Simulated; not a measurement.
## What a change does: band-structure calculation on ZrS

System: ZrS (Fm-3m, 2 atoms in the cell).
Method of run A: DFT, LDA, all-electron LAPW, Ueff = 1 eV on Zr d, no spin polarisation.

The structure derives from a Materials Project entry. Text and figures count atoms from 1; the logs count them from 0 in places.

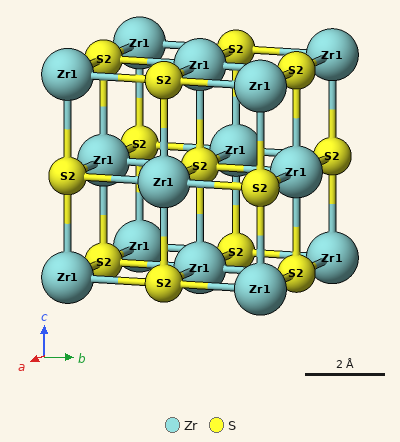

**Figure 1.** The input geometry (ball-and-stick view of the cell 4 times as large as that of the calculation, set on its symmetry axes, seen slightly off an axis; atoms are numbered from 1 in the order of the input). Near neighbours in the crystal (not all of them lie inside the picture): Zr has 6 S at 2.62 Å; S has 6 Zr at 2.62 Å.

## Input file, run A
```yaml
crystal:
  lattice:
    - [0.0, 2.623508, 2.623508]
    - [2.623508, 0.0, 2.623508]
    - [2.623508, 2.623508, 0.0]
  atoms:
    - { symbol: Zr, position: [0.0, 0.0, 0.0] }
    - { symbol: S, position: [0.5, 0.5, 0.5] }
kpoints:
  mp_grid: { grid: [11, 11, 11] }
  band_path:
    path:
      - [0.0, 0.0, 0.0]
      - [0.5, 0.0, 0.5]
      - [0.625, 0.25, 0.625]
      - [0.375, 0.375, 0.75]
      - [0.0, 0.0, 0.0]
      - [0.5, 0.5, 0.5]
      - [0.5, 0.25, 0.75]
      - [0.5, 0.0, 0.5]
    npoints: 5
scf:
  occupations: { method: fermi_dirac, width: 0.05 }
hamiltonian:
  xc: lda
  pseudopotentials: { kind: all_electron, lapw: { basis_error: 0.0005 } }
  hubbard: { sites: [{ species: Zr, l: d, u_eff: 1.0 }], double_counting: fll }
output:
  forces: true
  stress: true
  eigenvalues: true
```

Launched with:
```bash
dft run input.yaml --threads 1 --pin off --max-ram 2048MiB --backend cpu --events-out ev --progress --plain --runs-dir out
```

Hardware: 1 thread of Arm Neoverse V1, 24 GiB of memory available, shared host.

## Output, shortened to warnings, some set-up lines, iterations and results (run A)
```
Basis set: ecut = 228.27768482638115 eV, 283 PW (Γ), exchange–correlation at level 2
Symmetry: 48 space group operations
k-points: 56 of 1331
Initial density: superposition of atomic densities (chi_scale 0.1, normalization cell, long waves kept (reshape's long-wave potential 0.00 eV rms))
[...]
SCF iter   1: F=—  HF=-108653.246968 eV  |F-HF|=—  |Δ(HF+E_count)|=         —  Δρ=2.90e-2  dr2=5.48e-1  ethr=1.30e-3  ⟨swp⟩=2.0  Hψ=9281  notcnv=0
SCF iter   2: F=—  HF=-108653.118659 eV  |F-HF|=—  |Δ(HF+E_count)|=   1.28e-1  Δρ=1.34e-2  dr2=1.19e-1  ethr=1.30e-3  ⟨swp⟩=2.0  Hψ=4649  notcnv=0
SCF iter   3: F=—  HF=-108653.128219 eV  |F-HF|=—  |Δ(HF+E_count)|=   9.56e-3  Δρ=8.51e-3  dr2=5.00e-2  ethr=2.83e-4  ⟨swp⟩=2.0  Hψ=4358  notcnv=0
SCF iter   4: F=—  HF=-108653.124469 eV  |F-HF|=—  |Δ(HF+E_count)|=   3.75e-3  Δρ=1.54e-3  dr2=7.67e-4  ethr=1.83e-6  ⟨swp⟩=2.0  Hψ=7436  notcnv=0
SCF iter   5: F=—  HF=-108653.124127 eV  |F-HF|=—  |Δ(HF+E_count)|=   3.42e-4  Δρ=4.63e-4  dr2=1.23e-4  ethr=1.83e-6  ⟨swp⟩=2.0  Hψ=4406  notcnv=0
SCF iter   6: F=—  HF=-108653.124078 eV  |F-HF|=—  |Δ(HF+E_count)|=   4.90e-5  Δρ=1.95e-4  dr2=2.27e-5  ethr=2.93e-7  ⟨swp⟩=2.0  Hψ=4406  notcnv=0
SCF iter   7: F=—  HF=-108653.124073 eV  |F-HF|=—  |Δ(HF+E_count)|=   4.32e-6  Δρ=5.92e-5  dr2=1.68e-6  ethr=5.41e-8  ⟨swp⟩=2.0  Hψ=4406  notcnv=0
SCF iter   8: F=—  HF=-108653.124073 eV  |F-HF|=—  |Δ(HF+E_count)|=   7.83e-7  Δρ=2.44e-5  dr2=3.27e-7  ethr=4.00e-9  ⟨swp⟩=2.0  Hψ=4406  notcnv=0
SCF iter   9: F=-108653.124072 eV  HF=-108653.124072 eV  |F-HF|=2.00e-8  |Δ(HF+E_count)|=   5.44e-8  Δρ=7.51e-6  dr2=3.04e-8  ethr=7.79e-10  ⟨swp⟩=2.0  Hψ=4406  notcnv=0
SCF 1 converged in 9 iterations: F = -108653.124072 eV  dr2 = 3.04e-8
NSCF: frozen V_eff on 36 k-points
SCF converged after 9 iterations
Free energy (F): -108653.124072 eV
Harris-Foulkes:  -108653.124072 eV  (|F-HF|=2.00e-8)
Internal energy: -108653.109500 eV  (E = F + TS)
E sigma→0 (E₀):  -108653.116786 eV
Entropy (-TS):   -0.014572 eV (-7.286 meV/atom)
Fermi energy:    16.086802 eV
--- Per-component energies (eV) ---
  E_band       = -4563.269097
  E_kinetic    = 111874.833354
  E_xc         = -3670.200000
  E_hubbard    = 1.089513  (on-site DFT+U / exact-exchange correction)
  E_vhub       = 0.544247  (the Hubbard potential's part of the band-sum identity)
  E_electrostatic = -216858.832367  (all electrons and nuclei)
  E_smearing   = -0.014572  (= −TS)
  E_closure    = 0.000000  (closes the sum)
  E_atoms      = -108638.336066  (free atoms, spherical and without spin; not in F)
  Σ components = -108653.124072   (vs F -108653.124072, Δ=0.00e0)
  Basis errors (estimates in eV, not in F): energy 1.9e-4 per atom: plane waves 1.7e-4 (9.5e-5 summed), levels above the bands 5.0e-52, relativity 3.5e-9, radial functions 2.3e-5, core shells 3.6e-7; eigenvalues (radial functions only) 8.9e-7; not estimated: angular momenta, meshes, grids; target …
--- Forces (eV/Å), atoms counted from 1 ---
  atom   1  Zr    -0.00000000     0.00000000    -0.00000000
  atom   2  S      0.00000000     0.00000000     0.00000000
  max |Σ_I F_I| component: 4.77e-31 eV/Å
--- Stress (GPa, compression-positive) ---
       -7.774880       0.000000       0.000000
        0.000000      -7.774880      -0.000000
        0.000000      -0.000000      -7.774880
  P = ⅓ Tr σ = -7.7749 GPa (-77.749 kbar)
Occupation matrices written to [file]
```

The input of run B differs as follows (lines with − go, lines with + come):
```diff
-  hubbard: { sites: [{ species: Zr, l: d, u_eff: 1.0 }], double_counting: fll }
```

How does run B compare with run A?

The total energies belong to different models, so their difference says nothing on which is more stable or more accurate. The pressure goes from −7.77 to −8.74 GPa. The number of SCF iterations is the same.

## Output, shortened to warnings, some set-up lines, iterations and results (run B)
```
Basis set: ecut = 228.27768482638115 eV, 283 PW (Γ), exchange–correlation at level 2
Symmetry: 48 space group operations
k-points: 56 of 1331
Initial density: superposition of atomic densities (chi_scale 0.1, normalization cell, long waves kept (reshape's long-wave potential 0.00 eV rms))
[...]
SCF iter   1: F=—  HF=-108654.376776 eV  |F-HF|=—  |Δ(HF+E_count)|=         —  Δρ=2.58e-2  dr2=4.31e-1  ethr=1.02e-3  ⟨swp⟩=2.1  Hψ=9290  notcnv=0
SCF iter   2: F=—  HF=-108654.238873 eV  |F-HF|=—  |Δ(HF+E_count)|=   1.38e-1  Δρ=1.28e-2  dr2=1.07e-1  ethr=1.02e-3  ⟨swp⟩=2.0  Hψ=4650  notcnv=0
SCF iter   3: F=—  HF=-108654.226175 eV  |F-HF|=—  |Δ(HF+E_count)|=   1.27e-2  Δρ=8.40e-3  dr2=4.81e-2  ethr=2.55e-4  ⟨swp⟩=2.0  Hψ=4396  notcnv=0
SCF iter   4: F=—  HF=-108654.218778 eV  |F-HF|=—  |Δ(HF+E_count)|=   7.40e-3  Δρ=1.71e-3  dr2=6.76e-4  ethr=1.60e-6  ⟨swp⟩=2.0  Hψ=7460  notcnv=0
SCF iter   5: F=—  HF=-108654.217548 eV  |F-HF|=—  |Δ(HF+E_count)|=   1.23e-3  Δρ=4.18e-4  dr2=3.58e-5  ethr=1.60e-6  ⟨swp⟩=2.1  Hψ=4414  notcnv=0
SCF iter   6: F=—  HF=-108654.217548 eV  |F-HF|=—  |Δ(HF+E_count)|=   6.53e-7  Δρ=1.83e-4  dr2=1.73e-5  ethr=8.52e-8  ⟨swp⟩=2.0  Hψ=4409  notcnv=0
SCF iter   7: F=—  HF=-108654.217545 eV  |F-HF|=—  |Δ(HF+E_count)|=   2.34e-6  Δρ=4.94e-5  dr2=8.84e-7  ethr=4.11e-8  ⟨swp⟩=2.0  Hψ=4407  notcnv=0
SCF iter   8: F=—  HF=-108654.217545 eV  |F-HF|=—  |Δ(HF+E_count)|=   2.49e-7  Δρ=1.60e-5  dr2=1.38e-7  ethr=2.11e-9  ⟨swp⟩=2.0  Hψ=4407  notcnv=0
SCF iter   9: F=-108654.217545 eV  HF=-108654.217545 eV  |F-HF|=1.71e-8  |Δ(HF+E_count)|=   8.13e-9  Δρ=6.18e-6  dr2=2.45e-8  ethr=3.28e-10  ⟨swp⟩=2.0  Hψ=4407  notcnv=0
SCF 1 converged in 9 iterations: F = -108654.217545 eV  dr2 = 2.45e-8
NSCF: frozen V_eff on 36 k-points
SCF converged after 9 iterations
Free energy (F): -108654.217545 eV
Harris-Foulkes:  -108654.217545 eV  (|F-HF|=1.71e-8)
Internal energy: -108654.203335 eV  (E = F + TS)
E sigma→0 (E₀):  -108654.210440 eV
Entropy (-TS):   -0.014210 eV (-7.105 meV/atom)
Fermi energy:    15.974100 eV
--- Per-component energies (eV) ---
  E_band       = -4562.813687
  E_kinetic    = 111874.364817
  E_xc         = -3670.204537
  E_electrostatic = -216858.363615  (all electrons and nuclei)
  E_smearing   = -0.014210  (= −TS)
  E_closure    = 0.000000  (closes the sum)
  E_atoms      = -108638.336066  (free atoms, spherical and without spin; not in F)
  Σ components = -108654.217545   (vs F -108654.217545, Δ=0.00e0)
  Basis errors (estimates in eV, not in F): energy 1.8e-4 per atom: plane waves 1.7e-4 (9.5e-5 summed), levels above the bands 1.1e-52, relativity 3.4e-9, radial functions 1.8e-5, core shells 3.6e-7; eigenvalues (radial functions only) 8.8e-7; not estimated: angular momenta, meshes, grids; target …
--- Forces (eV/Å), atoms counted from 1 ---
  atom   1  Zr    -0.00000000     0.00000000    -0.00000000
  atom   2  S      0.00000000    -0.00000000     0.00000000
  max |Σ_I F_I| component: 9.78e-31 eV/Å
--- Stress (GPa, compression-positive) ---
       -8.737029       0.000000       0.000000
        0.000000      -8.737029       0.000000
        0.000000       0.000000      -8.737029
  P = ⅓ Tr σ = -8.7370 GPa (-87.370 kbar)
```

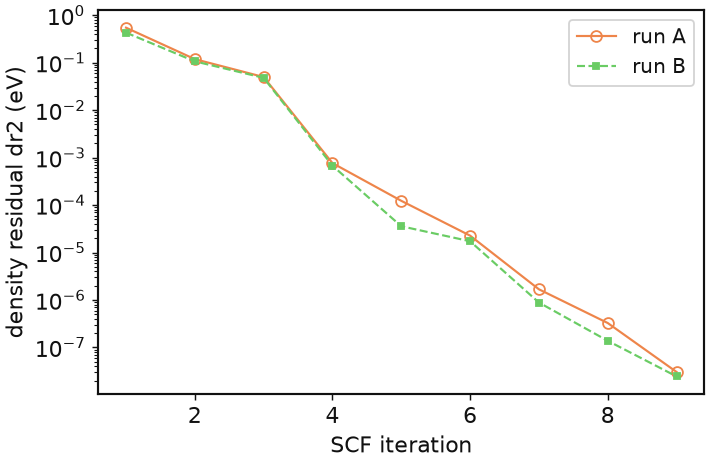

**Figure 2.** Convergence of the two runs: density residual dr2 against the SCF iteration. Run A takes 9 iterations in all, and run B takes 9.

## The two runs side by side

| quantity | run A | run B |
| --- | --- | --- |
| outcome | converged | converged |
| free energy per atom (eV) | −54326.5620 | −54327.1088 |
| energy per atom, smearing taken to zero (eV) | −54326.5584 | −54327.1052 |
| pressure (GPa) | −7.77 | −8.74 |
| largest force (eV/Å) | 0.000 | 0.000 |
| SCF iterations | 9 | 9 |
| irreducible k-points | 56 | 56 |
| plane waves at Γ | 283 | 283 |
| wall time (shared host) | 20 s | 16 s |

For run A: The cell is under a tension of 7.8 GPa at this level, so it is not at its volume of zero pressure. For run B: The cell is under a tension of 8.7 GPa at this level, so it is not at its volume of zero pressure.
